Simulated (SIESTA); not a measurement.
# MoS2: 7 runs along one coordinate

System: MoS2 (R3m, 3 atoms in the cell).
Method: Kohn-Sham DFT of a periodic cell, PBEsol, PseudoDojo 0.4 standard, converted to PSML, no spin polarisation (SIESTA 5.4.2).

The 7 runs differ only in the geometry, by an even scaling of the cell at fixed fractional positions. The structure derives from an entry of the Crystallography Open Database.

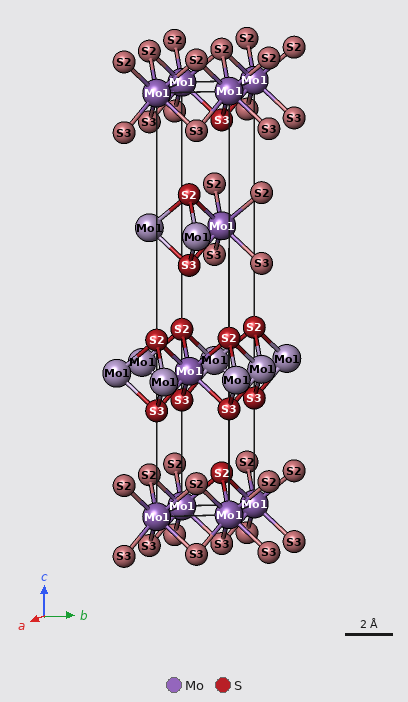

Figure 1. The structure of run 4 (ball-and-stick view of the cell 3 times as large as that of the calculation, set on its symmetry axes, seen slightly off an axis; neighbours outside the cell are drawn fainter; atoms are numbered from 1 in the order of the input). An atom can appear more than once, as a periodic image.

### Input of run 4
```
SystemName                      MoS2
SystemLabel                     MoS2
NumberOfSpecies                 2
NumberOfAtoms                   3
%block ChemicalSpeciesLabel
  1  42 Mo
  2  16 S
%endblock ChemicalSpeciesLabel

LatticeConstant                 1.0 Ang
%block LatticeVectors
     1.5800000000     0.9122134253     6.1500000000
    -1.5800000000     0.9122134253     6.1500000000
     0.0000000000    -1.8244268506     6.1500000000
%endblock LatticeVectors
AtomicCoordinatesFormat         Fractional
%block AtomicCoordinatesAndAtomicSpecies
     0.0000000000     0.0000000000     0.0000000000  1  Mo
     0.4170000000     0.4170000000     0.4170000000  2  S
     0.2500000000     0.2500000000     0.2500000000  2  S
%endblock AtomicCoordinatesAndAtomicSpecies

%block kgrid.MonkhorstPack
   10   0   0  0.0
    0  10   0  0.0
    0   0  10  0.0
%endblock kgrid.MonkhorstPack
XC.Functional                   GGA
XC.Authors                      PBEsol
PAO.BasisSize                   DZP
PAO.EnergyShift                 0.003 Ry
Mesh.Cutoff                     800 Ry
OccupationFunction              FD
ElectronicTemperature           0.05 eV
MaxSCFIterations                120
SCF.MustConverge                false
SCF.Mixer.Method                Pulay
SCF.Mixer.Weight                0.25
SCF.Mixer.History               8
SCF.DM.Tolerance                5.0e-05
SCF.H.Tolerance                 1.0e-03 eV
WriteForces                     true
Charge.Mulliken                 end
Charge.Hirshfeld                end
Charge.Voronoi                  end
SaveRho                         true
SaveElectrostaticPotential      true
%block PAO.Basis
  Mo 5
  n=4 0 2
    3.234 0.000
  n=5 0 2
    8.897 0.000
  n=4 1 2
    3.729 0.000
  n=5 1 1
    8.897
  n=4 2 2
    6.735 0.000
%endblock PAO.Basis
```

Command:
```bash
siesta < MoS2.fdf > MoS2.out 2>&1
```

Run 5 has the same physical settings and fractional positions; its lattice vectors (Å) are:
```
   1.590464    0.918255    6.190730
  -1.590464    0.918255    6.190730
   0.000000   -1.836509    6.190730
```

### Results, with one run withheld

| run | volume per atom (Å³) | free energy per atom, from the lowest run given (meV) | pressure (GPa) | gap on the mesh (eV) |
| --- | --- | --- | --- | --- |
| 1 | 16.664 | 60.72 | 15.24 | 0.92 |
| 2 | 17.019 | 31.93 | 10.87 | 0.94 |
| 3 | 17.373 | 12.34 | 6.92 | 0.95 |
| 4 | 17.728 | 1.03 | 3.37 | 0.97 |
| 5 | 18.083 | ? | ? | ? |
| 6 | 18.437 | 0.00 | −2.69 | 0.99 |
| 7 | 18.792 | 8.87 | −5.27 | 1.00 |

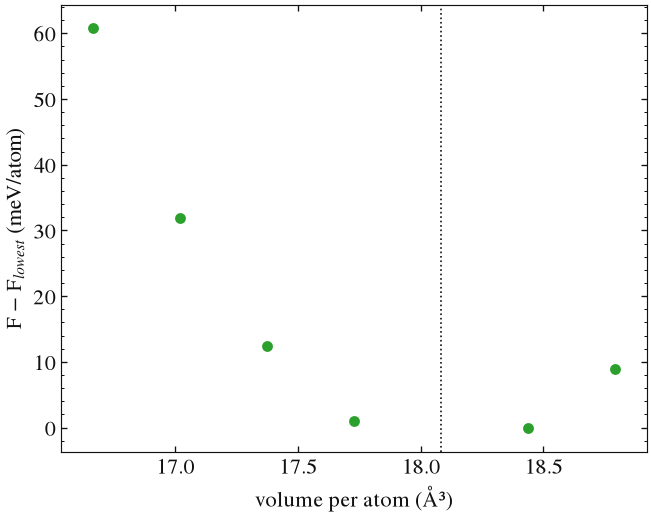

Figure 2. Free energy per atom of the runs given; the dotted line marks run 5.

Estimate the energy of run 5 from the others.

A cubic polynomial in V^(−2/3) (the Birch–Murnaghan form), fitted to the 6 runs given, misses them by at most 0.02 meV per atom. With x = V^(−2/3) − 0.14756 Å⁻², it reads F = 3.0594 + 4696.6 x + 9.3591e+05 x² + 1.1118e+06 x³ (meV per atom). At run 5 it gives −2.84 meV per atom, and the run itself gives −2.83. The slope of the fit gives a pressure −dF/dV of 0.18 GPa there, and the run prints 0.19 GPa. The fit has its minimum at 18.104 Å³ per atom, where V d²F/dV² gives 153 GPa. Cell shape and fractional positions are held, so this is the stiffness under even scaling; the relaxed bulk modulus wasn't computed and can be far lower in a crystal of layers, chains or molecules like this one. The gap on the mesh goes, without turning, from 0.92 eV in run 1 to 1.00 eV in run 7; run 5 has 0.98 eV. These are gaps of this functional on this mesh, which can miss the band edges; they aren't the measured gap.

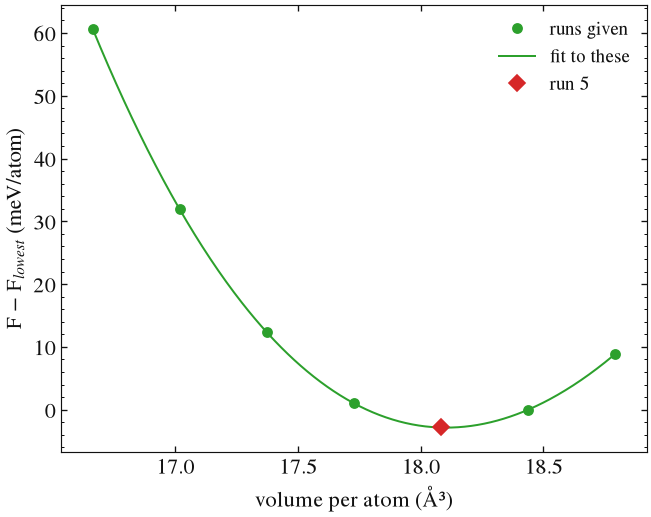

Figure 3. The fit and the withheld run.

### Some lines of the output (run 5)
```
[...]
outcell: Cell volume (Ang**3)        :     54.2475
stepf: Fermi-Dirac step function
siesta: Etot    =     -2505.756089
siesta: FreeEng =     -2505.756090
        iscf     Eharris(eV)        E_KS(eV)     FreeEng(eV)     dDmax    Ef(eV) dHmax(eV)
siesta: E_KS(eV) =            -2513.9298
siesta: E_KS - E_eggbox =     -2513.9298
siesta: Etot    =     -2513.929788
siesta: FreeEng =     -2513.929789
siesta:         Fermi =      -4.500258
siesta: Cell volume =         54.247544 Ang**3
    Orbital volume contribution        =           2.809079 eV
```

Notes: Points of doubt noted for this run: mulliken charges mean little with such far-reaching orbitals. With a small basis of atomic orbitals these values can differ much from converged plane-wave results.

Time and hardware: 7 timed runs behind this (PBEsol single point; inputs of 3 atoms) took 4.7 to 5.9 min of wall time each (median 5.5 min), on one thread of Arm Neoverse V1. The hosts were shared with other jobs, which can slow a run.
